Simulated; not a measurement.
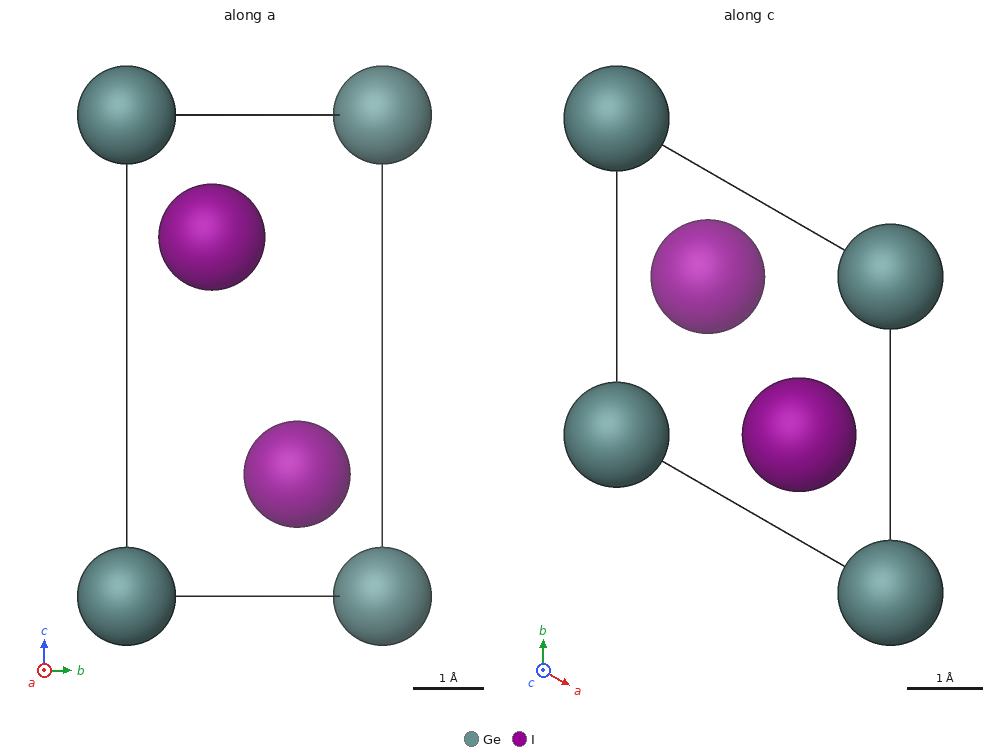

Crystal structure, spheres-only style, seen along the a axis and along the c axis. The simulation cell is drawn as a box.

Input for the calculation:
```yaml
crystal:
  lattice:
    - [4.2244273054, 0.0, 0.0]
    - [-2.1122136527, 3.6584613629, 0.0]
    - [0.0, 0.0, 6.8833103742]
  atoms:
    - { symbol: Ge, position: [0.0, 0.0, 0.0] }
    - { symbol: I, position: [0.3333333333, 0.6666666667, 0.2537184237] }
    - { symbol: I, position: [0.6666666667, 0.3333333333, 0.7462815763] }
kpoints:
  mp_grid: { grid: [12, 12, 4] }
  band_path:
    path:
      - [0.0, 0.0, 0.0]
      - [0.5, 0.0, 0.0]
      - [0.3333333333, 0.3333333333, 0.0]
      - [0.0, 0.0, 0.5]
      - [0.5, 0.0, 0.5]
      - [0.3333333333, 0.3333333333, 0.5]
      - [-0.151042, 0.0, -0.294271]
    npoints: 1
hamiltonian:
  xc: r2scan
scf:
  occupations: { method: fixed }
  n_extra_bands: 4
output:
  forces: true
  stress: true
  eigenvalues: true
```
Run as:
```sh
dft run input.yaml --threads 2 --pin off --max-ram 2211MiB --backend cpu --events-out ev --progress --plain --runs-dir out
```

Theory: DFT, r2SCAN, plane waves, PAW. Numerical settings: plane waves up to 500 eV, Brillouin-zone sampling on a 12×12×4 mesh, no spin polarisation.

**Is the electronic structure metallic or gapped?**

A semiconductor at this level, with a gap of 2.22 eV, indirect; the smallest direct gap is 2.24 eV.

**What is the pressure at this volume?**

The computed pressure is 0.8 GPa (compressed: it would expand).

Source of the structure: a structure as deposited in the Crystallography Open Database. Earlier steps of the study may have refined or changed the cell and positions. The program was used for an electronic-structure calculation on it.

The r2SCAN single point behind this (3 atoms in its input) took 7 s of wall time on 2 threads (processor not recorded). The program was a development build.
